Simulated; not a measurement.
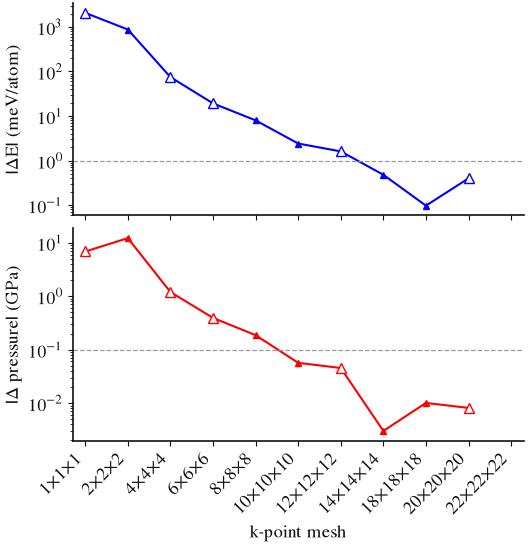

One cell, run at 11 values of the k-point mesh.
MgRh (Pm-3m, 2 atoms in the cell); the program, DFT PBE, scalar-relativistic, plane waves, PAW; cutoff 420 eV, Gaussian smearing of 0.1 eV.
ΔE is the free energy less its value at the densest setting, 22×22×22.
Dashed lines or grey bands mark the tolerance: 1 meV/atom and 0.1 GPa.
On logarithmic panels, open markers lie below the reference value and filled ones above.

From which setting is the free energy converged to 1 meV/atom?

The free energy is within 1 meV/atom of the densest setting's value from 14×14×14 on. It is off by 2100 meV/atom at 1×1×1, 19 meV/atom at 6×6×6 and 1.6 meV/atom at 12×12×12. The system is metallic at this level.

How does the pressure behave (tolerance 0.1 GPa)?

The pressure is within 0.1 GPa of the densest setting's value from 10×10×10 on. It is off by 6.8 GPa at 1×1×1, 12 GPa at 2×2×2, 1.2 GPa at 4×4×4 and 0.19 GPa at 8×8×8.

Cost: 11 timed runs behind this (PBE single point; inputs of 2 atoms) needed 0.48 to 5.9 s of wall time each (median 1.4 s), on 2 threads (processor not recorded). The program was a development build.
